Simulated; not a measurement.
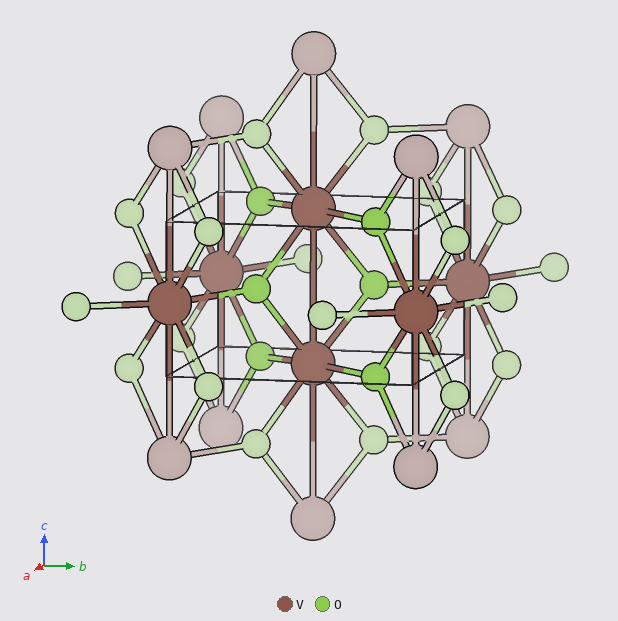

Drawn in the ball-and-stick manner and seen slightly off an axis. The outline marks the unit cell. Periodic images bonded to atoms of the box are shown as well, in fainter colours. Cell: a = 4.53 Å, b = 4.54 Å, c = 2.80 Å, α = 90.40°, β = 90.54°, γ = 88.79°.

The structure comes from a measured structure from the Crystallography Open Database. The cell was then strained or its atoms displaced on purpose. It went into a calculation with the program.

Question: Explain the picture.

Answer: It has the composition VO2. Its symmetry is the lowest possible, P1. It is a distorted form of a primitive tetragonal structure, space group P4_2/mnm (No. 136) within 0.45 Å: rutile. Cell content 2 V, 4 O; Z = 2.

Electronic-structure method: DFT r2SCAN, scalar-relativistic, plane waves, PAW. Parameters: plane-wave cutoff 500 eV, the zone sampled with 6×6×10 points, Gaussian smearing of 0.05 eV, collinear spins.

Question: Which atoms carry magnetic moments in this run, and how do they order?

Answer: The state reached is ferromagnetic. Sizes: V 0.8 to 0.9 μB; net moment 2.0 μB in the run's cell of 6 atoms.

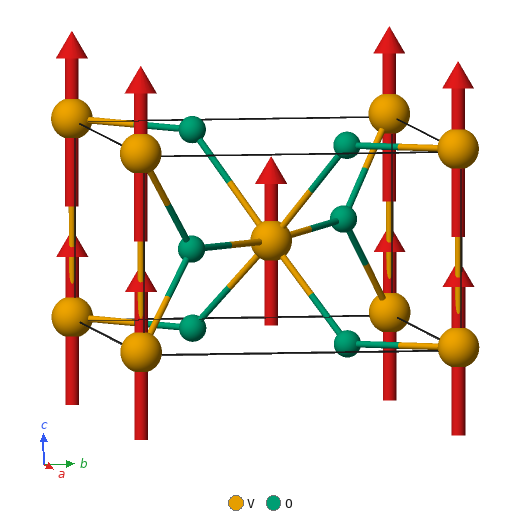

Site moments above 0.25 μB as arrows, small induced ones on non-metal atoms left out (red along the largest or up, blue against, purple across). The run's cell of 6 atoms is drawn, so axes and origin can differ from the first picture.

Question: Does it come out as a metal, or with a gap?

Answer: No gap: in this calculation bands cross the Fermi level.

Question: Is the structure in equilibrium?

Answer: No. The largest force is 1.68 eV/Å, on V. The pressure is 5.2 GPa, so the cell would expand. The stress isn't hydrostatic: its largest component is 8.1 GPa in size.

Run time: the r2SCAN single point behind this (6 atoms in its input) took 2 min on 4 threads of Arm Neoverse V1, with a peak memory of 0.96 GiB. The command was `dft run input.yaml --threads 4 --pin off --max-ram 7168MiB --backend cpu --events-out ev --progress --plain --runs-dir out`. The host was shared, so the time is rough. The program was a development build.
